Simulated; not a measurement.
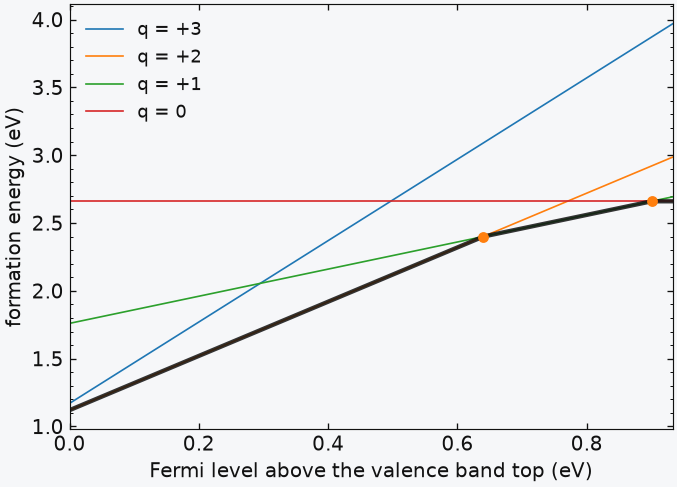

How it was computed, with an electronic-structure code: charge states of a point defect in a periodic supercell, each relaxed, energies over the elements' standard states with the Fermi level at the host's valence band top, point-charge and potential alignment terms added, no band filling term, levels over that top; plane waves with PAW datasets; energies extrapolated to zero smearing. Level: PBE, allowed.

host atoms in supercell 32; wave cutoff 420 eV; k mesh 2×2×2; occupations Gaussian; smearing width 0.01 eV; k shift (0, 0, 0) (mesh steps); start displacement 0 Å; defect kind interstitial; removed element none; added element Sn; defect place (0.0417, 0.25, 0.65) (fraction of the host cell vector); host gap 0.933 eV; static dielectric xx yy zz (25.52, 37.37, 26.68).

Cell as given: a = 11.447 Å, b = 4.022 Å, c = 4.457 Å, α = 90.00°, β = 90.00°, γ = 90.00°; 8 atoms.

Figure. Formation energy of each charge state against the Fermi level for interstitial (added Sn) in SnS. The thick line follows the lowest charge state; the axis spans the host's computed gap.

The stable charge changes at 0.64 eV (+2/+1) and 0.90 eV (+1/0) above the valence band top. The lowest state is +2 at the valence band top, +2 at mid-gap and 0 at the conduction band bottom, 0.93 eV higher. With the Fermi level at mid-gap the formation energy is 2.1 eV against the elements' standard states.

Keep in mind: a crossing between the sampled k points may be missed; bands overlap; charged cell in a neutralising background; coarse k mesh; narrow smearing for a metal; small supercell; starting moments lost; symmetry that the supercell leaves at the site kept.

Wall times: PBE single point (32 atoms), 17 s; PBE relaxation (4 runs, 33 atoms), 4.8 to 6.9 min each. They ran on 4 threads of Arm Neoverse V1. Launch command: `dft run input.yaml --threads 4 --pin off --max-ram 10240MiB --backend cpu --events-out ev --progress --plain --runs-dir out`. The times give a sense of scale, and aren't a controlled comparison. The machines were shared, so the times are rough. The program was a development build.
